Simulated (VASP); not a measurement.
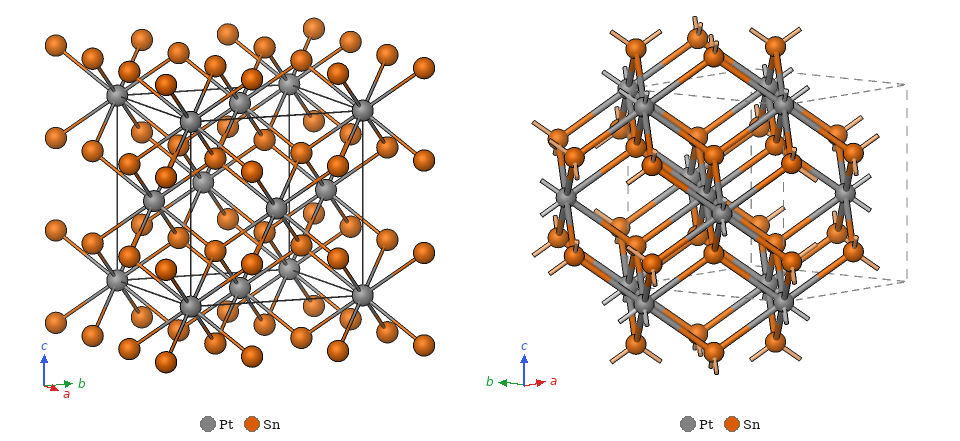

Left: the structure. Right: its underlying net. Nodes are coloured by element. Short stubs are edges that leave the cut-out.

Sn2Pt (space group Fm-3m, No. 225). Coordinates: an entry of the Crystallography Open Database, as set up for an electronic-structure calculation.

Bonds are taken as Pt–Sn below 3.1 Å. The graph is simplified in the usual way: terminal and isolated atoms are pruned, two-connected atoms become edges.

The result is a binodal (4,8)-connected, three-periodic net: Sn is a 4-connected node; Pt is an 8-connected node, in the ratio 2:1. It is the flu net, known from fluorite. It is a single net, without interpenetration.

```
node  links  point symbol              coordination sequence
  Sn      4            4⁶  4 22 24 82 64 182 124 322 204 502
  Pt      8    4¹²·6¹²·8⁴  8 12 48 42 128 92 248 162 408 252
```

Run time: the PBE single point behind this (3 atoms in its input) took 29 s of wall time on one MPI rank of Intel Xeon Platinum 8488C (Sapphire Rapids). Launch command: `mpirun -np 1 vasp_std > vasp.out`. The host was shared with other jobs.
